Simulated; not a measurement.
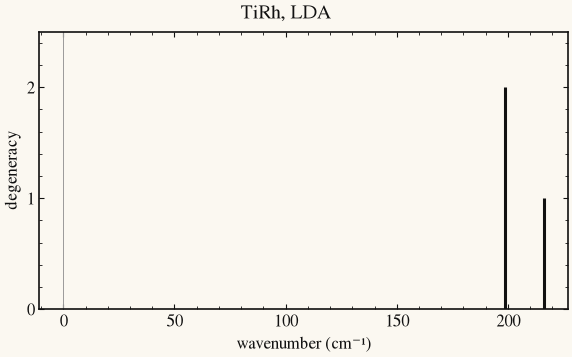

Plotted: zone-centre optical phonon frequencies (the three acoustic modes are left out) for TiRh, space group P4/mmm (No. 123).

The given structure:
```yaml
crystal:
  lattice:
    - [2.87957, 0.00000, 0.00000]
    - [0.00000, 2.87957, 0.00000]
    - [0.00000, 0.00000, 3.32520]
  atoms:
    - { symbol: Ti, position: [0.50000, 0.50000, 0.50000] }
    - { symbol: Rh, position: [0.00000, 0.00000, 0.00000] }
```

Calculation: harmonic phonon frequencies at the zone centre with atoms at rest in the given cell, without the long-range term of polar modes, the three translations left out, imaginary frequencies are negative; plane waves with PAW datasets, Γ-centred k mesh. Level: LDA, no spin polarisation.

wave cutoff 420 eV; k mesh 14×14×12; occupations Fermi–Dirac; smearing width 0.15 eV; pressure 5 GPa; phonon method linear response.

This calculation gives: highest mode 216.3 cm⁻¹ and lowest optical mode 198.9 cm⁻¹.

Now the cell is compressed by 3.7 % in volume, to 13.27 Å³/atom, with shape and atoms relaxed (pressure 15 GPa against 5). Predict the effect.

The highest mode rises from 216.3 to 239.6 cm⁻¹ (+11 %) and the lowest optical mode rises from 198.9 to 218.4 cm⁻¹ (+10 %). The shift of the highest mode amounts to a Grüneisen parameter of 2.70.

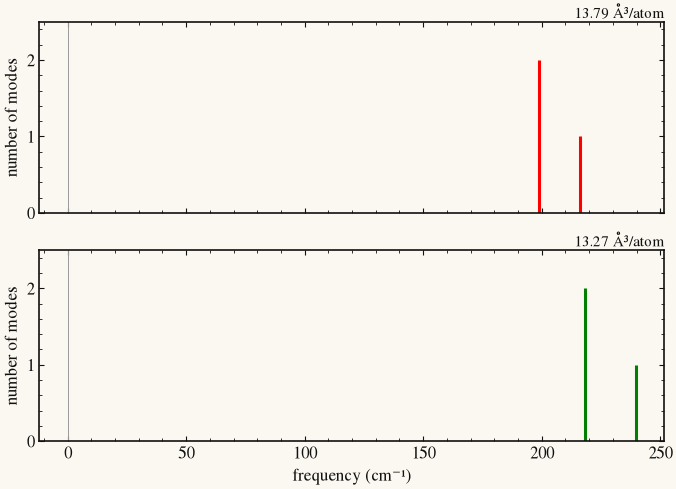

The two results together.

For both, limits of the calculation: metal sensitive to the k mesh.

Time and hardware: of two timed runs behind this (LDA phonon), the shorter took 1.7 min of wall time and the longer 1.8 min, on one thread of Arm Neoverse V1. Launch command: `dft run input.yaml --threads 1 --pin off --max-ram 3072MiB --backend cpu --events-out ev --progress --plain --runs-dir out`. The hosts were shared, so the times are rough. The program was a development build.
